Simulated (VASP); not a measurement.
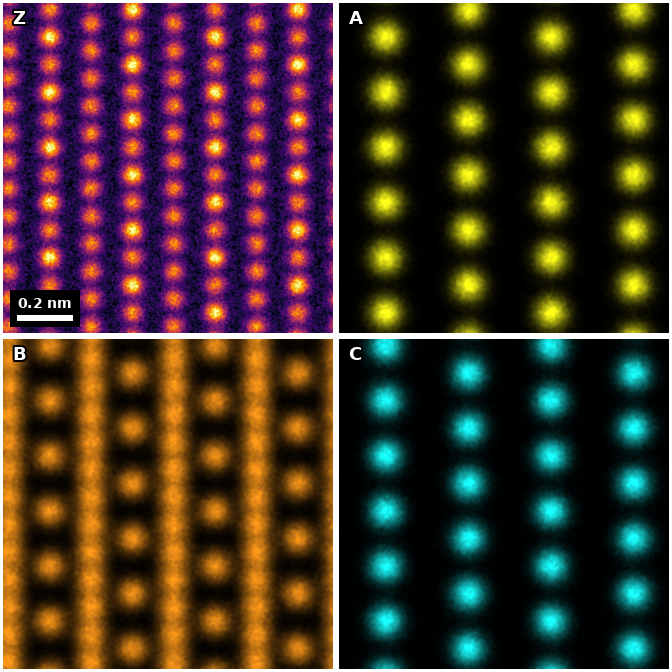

NdBRh₃ (Pm-3m, No. 221) along [221]. Panel Z: Simulation: incoherent imaging, intensity Z^1.7 per atom, probe width 0.52 Å, thin sample. The probe carries 15 % of its weight in a tail 2.5 times as wide. The display is stretched by a gamma of 0.65; percentages refer to the linear signal. Shot noise was added. The other panels are simulated element maps (the number of atoms of one element along the beam, blurred by 0.9 Å, with counting noise; each on its own scale, no channelling). Structure: the end point of a relaxation with VASP 6.6.1, VASP Kohn-Sham DFT of a periodic cell, PBE, VASP PAW PBE potentials, semicore.

```cif
data_structure
_symmetry_space_group_name_H-M 'P 1'
_symmetry_Int_Tables_number 1
_cell_length_a 4.2527
_cell_length_b 4.2527
_cell_length_c 4.2527
_cell_angle_alpha 90.000
_cell_angle_beta 90.000
_cell_angle_gamma 90.000
_cell_volume 76.91
loop_
_atom_site_label
_atom_site_type_symbol
_atom_site_fract_x
_atom_site_fract_y
_atom_site_fract_z
_atom_site_occupancy
Nd1 Nd 0.00000 0.00000 0.00000 1
Rh1 Rh 0.50000 0.50000 0.00000 1
Rh2 Rh 0.50000 0.00000 0.50000 1
Rh3 Rh 0.00000 0.50000 0.50000 1
B1 B 0.50000 0.50000 0.50000 1
```

Question: Which element does each lettered map show?

Answer: A: Nd, B: Rh, C: B. The projected cell (2.00 × 3.17 Å, 108°) holds 4 columns: 2 of Rh, 1 of Nd and 1 of Rh + B. Columns shared by several elements: Rh + B.

The PBE cell relaxation behind this (5 atoms in its input) took 7.7 min of wall time on one MPI rank of Intel Xeon Platinum 8488C (Sapphire Rapids). Launch command: `mpirun -np 1 vasp_std > vasp.out`. The host was shared with other jobs.
